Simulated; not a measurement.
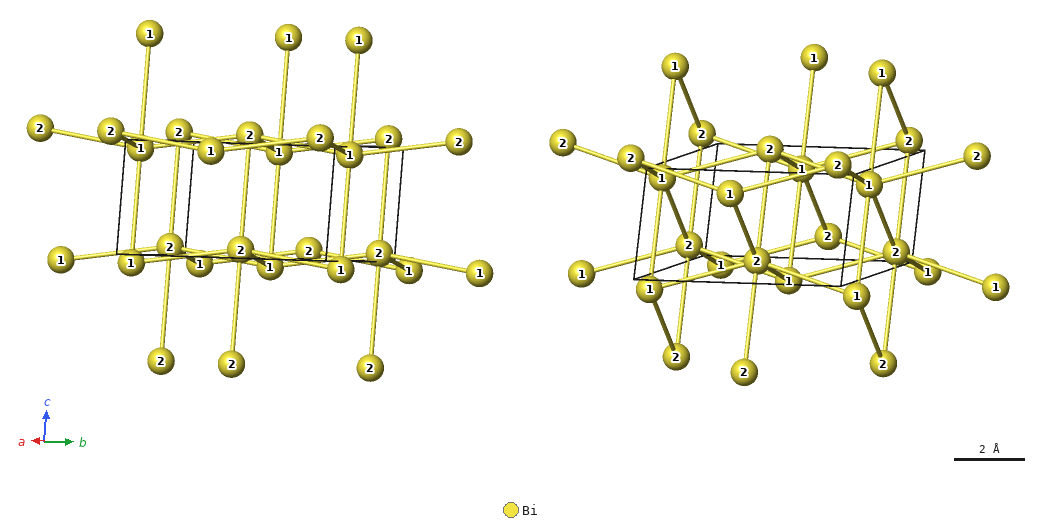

Two geometries of crystalline Bi (set up in C2/m), drawn at one scale. One is the start of a relaxation, the other its converged end. The picture is a ball-and-stick view of the conventional cell (2 times the calculation's cell), seen slightly off an axis. Lengths and directions refer to the drawn axes.

Computed with Kohn-Sham DFT of a periodic cell, r2SCAN, built-in PAW. Settings: plane-wave cutoff 500 eV; k-point mesh 6 × 6 × 9; occupations fermi-dirac; smearing width 0.05 eV; target pressure 0 GPa; no spin polarisation; cell and atoms relaxed; force threshold 0.01 eV/Å; at most 40 steps.

**Which one is relaxed?**

The left one is the relaxed one. The run lets cell and atoms move. The largest moves relative to the cell, 0.25 Å, are those of Bi1 and Bi2. Bi2 goes along [−1 0 −3]. The drawn cell changes as follows: a 6.977 → 6.741 Å (−3.4 %), b 6.265 → 6.333 Å (+1.1 %), c 3.359 → 3.361 Å (+0.1 %), β 112.0° → 99.4°; the volume changes by +4.0 %. Near-neighbour distances that change, for instance: Bi1–Bi2 3.446 → 4.289 Å, Bi1–Bi2 (another image) 3.212 → 3.013 Å, Bi1–Bi2 (another image) 3.281 → 3.227 Å. Bond angles that change, for instance: Bi2–Bi1–Bi2 145.4° → 157.7°, Bi1–Bi1–Bi2 107.3° → 99.6°, Bi1–Bi1–Bi2 72.7° → 80.4°. The space group stays C2/m (No. 12). The energy falls by 20.0 meV per atom in 11 accepted moves (13 points after the start). The largest force component goes from 0.12 to 0.00078 eV/Å. Pressure: −0.82 GPa at the start and −0.01 GPa at the end. The line search rejected the trial step at point 6 of the run, counted from 0. The SCF was repeated once at an unchanged geometry on a basis and grid sized afresh for the cell, which shifted the energy by 0.8 meV per atom at most.

Cost: the r2SCAN cell relaxation behind this (2 atoms in its input) needed 2.8 min on 2 threads of Arm Neoverse V1, with a peak memory of 0.57 GiB. Launch command: `dft run input.yaml --threads 2 --pin off --max-ram 5632MiB --backend cpu --events-out ev --progress --plain --runs-dir out`. The host was shared, and the program was a development build.
